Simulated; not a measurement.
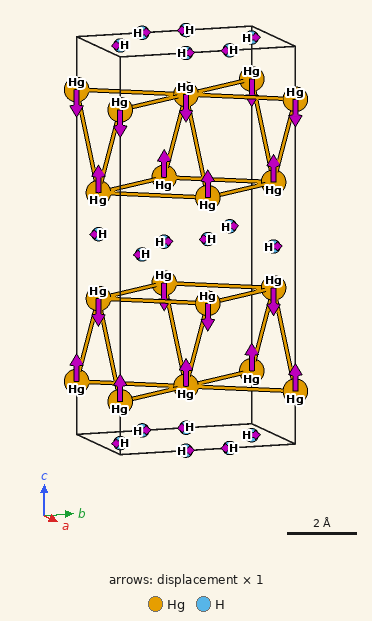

This is a relaxation of crystalline HgH (set up in Cmce) (coarse preliminary run). The starting structure is drawn; purple arrows show the displacements (the part carried along by the change of the cell is left out), at their true length.

A ball-and-stick model of the conventional cell (2 times the calculation's cell), seen slightly off an axis. Lengths and directions refer to the drawn axes.

Case: 4 H put on empty site 1 of 1 host cells, relaxed.

These are results of DFT PBE, scalar-relativistic, plane waves, PAW, not measurements. (plane-wave cutoff 420 eV; k-point mesh 4 × 4 × 6; occupations gaussian; smearing width 0.1 eV; no spin polarisation; cell and atoms relaxed; force threshold 0.0325 eV/Å; at most 70 steps)

Atoms of which element are displaced furthest, and by how much?

Mercury: up to 0.84 Å, against 0.29 Å for hydrogen.

What did the optimiser do to the structure, and how much energy did it gain?

The largest moves relative to the cell, 0.84 Å, are those of Hg atoms. By element the largest moves are Hg 0.84 Å, H 0.29 Å. The drawn cell changes as follows: a 3.730 → 5.254 Å (+40.9 %), b 5.403 → 5.307 Å (−1.8 %), c 11.707 → 17.127 Å (+46.3 %); the volume changes by +102.4 %. Among the contacts that change: H–H 1.351 → 0.751 Å, Hg–Hg 3.283 → 3.734 Å, Hg–Hg 3.314 → 3.510 Å. New near contacts form: H–H (1.35 → 0.75 Å). The space group stays Fmmm (No. 69). The energy falls by 641 meV per atom in 18 accepted moves (22 points after the start). Largest force component: 2 eV/Å at the start, 0.0011 eV/Å at the end. The pressure goes from 1.88 to 0.00 GPa. The line search rejected the trial step at point 2 of the run, counted from 0. The SCF was repeated 3 times at an unchanged geometry on a basis and grid sized afresh for the cell, which shifted the energy by 20.7 meV per atom at most. Cost: 2.2 min on 2 threads of Intel(R) Xeon(R) Platinum 8375C CPU @ 2.90GHz (Ice Lake) (shared host), peak memory 0.71 GiB.

Limits of the set-up: without a dispersion correction the spacing of layers or molecules that only dispersion holds together is unreliable.
